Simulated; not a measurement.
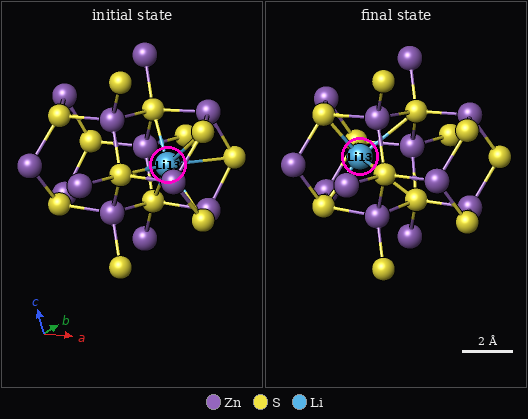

The two relaxed end points of a path for a defect cell of composition LiZn$_{6}$S$_{6}$ (cell charge +1) (13 atoms in the cell). A ball-and-stick model of the atoms within 4.6 Å of the middle of the path, seen slightly off an axis. The moving atom is ringed, with any periodic copies. Bonds to atoms that aren't drawn are left out.

These are results of an electronic-structure code, DFT PBE, scalar-relativistic, plane waves, PAW, not measurements.

Input
```yaml
crystal:
  lattice:
    - [0.0, 0.0, -6.3046430618]
    - [-1.0e-10, -6.6581192431, 0.0]
    - [-5.7661004059, 3.3290596216, 0.0]
  atoms:
    - { symbol: Zn, position: [1.0059619858, 0.3556441287, 0.3556446788] }
    - { symbol: Zn, position: [1.0059672177, -2.1078e-06, 0.6443386819] }
    - { symbol: Zn, position: [1.0059683484, 0.6443349148, -1.56e-06] }
    - { symbol: Zn, position: [0.4941594788, 0.3359181431, 1.7897e-06] }
    - { symbol: Zn, position: [0.4941597423, 2.2671e-06, 0.3359214268] }
    - { symbol: Zn, position: [0.4941594481, 0.6640672736, 0.66406683] }
    - { symbol: S, position: [0.6272032206, 0.3317330675, 0.3317324995] }
    - { symbol: S, position: [0.6272055813, 2.1078e-06, 0.6682598752] }
    - { symbol: S, position: [0.6272063779, 0.6682572864, 1.56e-06] }
    - { symbol: S, position: [0.1233301266, 0.3206213302, -4.0748e-06] }
    - { symbol: S, position: [0.1233284142, -5.1345e-06, 0.3206237806] }
    - { symbol: S, position: [0.1233205805, 0.679361715, 0.6793627749] }
    - { symbol: Li, position: [0.8046638525, 4.33992e-05, 3.48751e-05] }
total_charge: 1
basis:
  ecutwfc: 420
  xc_grid: 2
kpoints:
  mp_grid: { grid: [2, 2, 2], shift: [0.0, 0.0, 0.0] }
hamiltonian:
  xc: pbe
scf:
  occupations: { method: gaussian, width: 0.02 }
output:
  forces: true
neb:
  images: 5
  f_tol: 0.05
  max_iterations: 70
  order_check: false
  final_atoms:
    - { symbol: Zn, position: [0.9941594788, 0.3359163534, 0.3359181431] }
    - { symbol: Zn, position: [0.9941594481, 4.436e-07, 0.6640672736] }
    - { symbol: Zn, position: [0.9941597423, 0.6640808403, 2.2671e-06] }
    - { symbol: Zn, position: [0.5059672177, 0.3556592103, -2.1078e-06] }
    - { symbol: Zn, position: [0.5059619858, -5.501e-07, 0.3556441287] }
    - { symbol: Zn, position: [0.5059683484, 0.6443364748, 0.6443349148] }
    - { symbol: S, position: [0.6233301266, 0.320625405, 0.3206213302] }
    - { symbol: S, position: [0.6233205805, -1.0599e-06, 0.679361715] }
    - { symbol: S, position: [0.6233284142, 0.6793710849, -5.1345e-06] }
    - { symbol: S, position: [0.1272055813, 0.3317422327, 2.1078e-06] }
    - { symbol: S, position: [0.1272032206, 5.68e-07, 0.3317330675] }
    - { symbol: S, position: [0.1272063779, 0.6682557265, 0.6682572864] }
    - { symbol: Li, position: [0.3046638525, 8.5241e-06, 4.33992e-05] }
```

Launched with:
```bash
dft run input.yaml --threads 4 --pin off --max-ram 10240MiB --backend cpu --events-out ev --progress --plain --runs-dir out
```

**What barrier does the band find between them, and by what path?**

The barrier is about 0.59 eV in both directions, with image 3 at the top; the ends have the same energy. The Li atom travels furthest, 3.15 Å from end to end, along −a, on a straight line. At the highest image its nearest neighbour (S) is 2.22 Å away, against 2.48 Å at the start, and the surrounding atoms stand up to 0.13 Å off the mean of their end positions. The band converged in 5 iterations, with a climbing image at the top.

Energies of the converged images:

```csv
image,path (Å),E (eV)
0,0.00,0.000
1,0.50,0.130
2,1.01,0.429
3,1.51,0.591
4,2.06,0.411
5,2.61,0.119
6,3.15,0.000
```

The geometry at the top of the path:

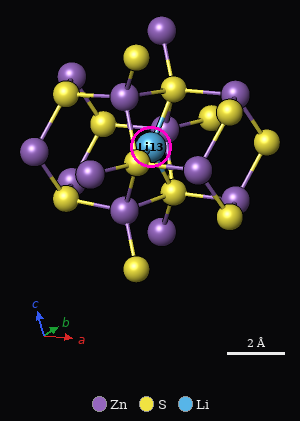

Limits of the set-up: the periodic images lie only 6.3 Å apart, so the values are limited by the cell's size; the cell is charged, on a uniform background, and energies carry no finite-size correction.

The run took 2.4 min on 4 threads of Intel(R) Xeon(R) Processor @ 2.50GHz (Skylake/Cascade Lake), with other jobs on the host, peak memory 1.3 GiB.
